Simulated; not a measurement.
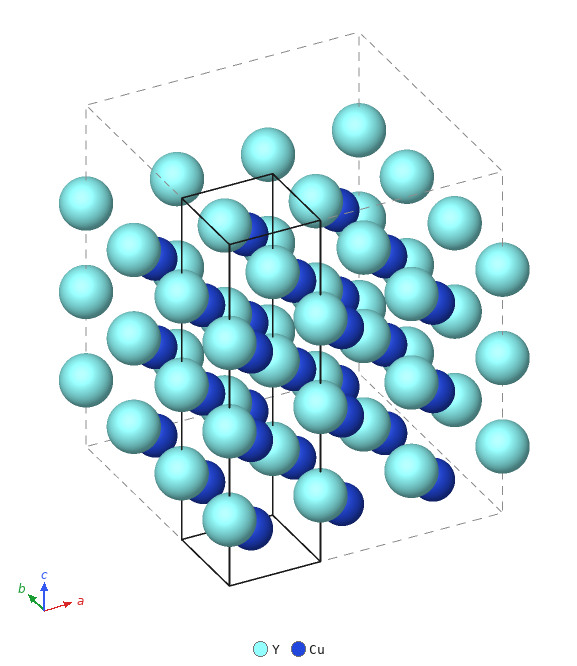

The figure gives a spheres-only picture of the atoms, viewed from a general direction. The solid box is one conventional unit cell, and 3×3×1 cells are shown.

YCu, space group P4mm (No. 99), a = 3.48 Å, b = 3.48 Å, c = 13.45 Å, α = 90.00°, β = 90.00°, γ = 90.00°.

Run with DFT PBE, scalar-relativistic, plane waves, PAW and these settings: a cutoff energy of 420 eV, k-points about 0.11 Å⁻¹ apart, Gaussian smearing of 0.15 eV, no spin polarisation.

Classify it as metallic or gapped, with the value.

Answer. No gap: in this calculation bands cross the Fermi level.

How far is the cell from zero pressure?

Answer. The computed pressure is -2.1 GPa (stretched: it would shrink).

The structure was taken from a structure listed in the Materials Project. The crystal was then opened or pressed together across a cut. It was run through an electronic-structure code as a DFT input.

The PBE single point behind this (6 atoms in its input) took 1.8 min on 2 threads of Arm Neoverse V1, with a peak memory of 1.2 GiB. The host was shared, so the time is rough. The program was a development build.
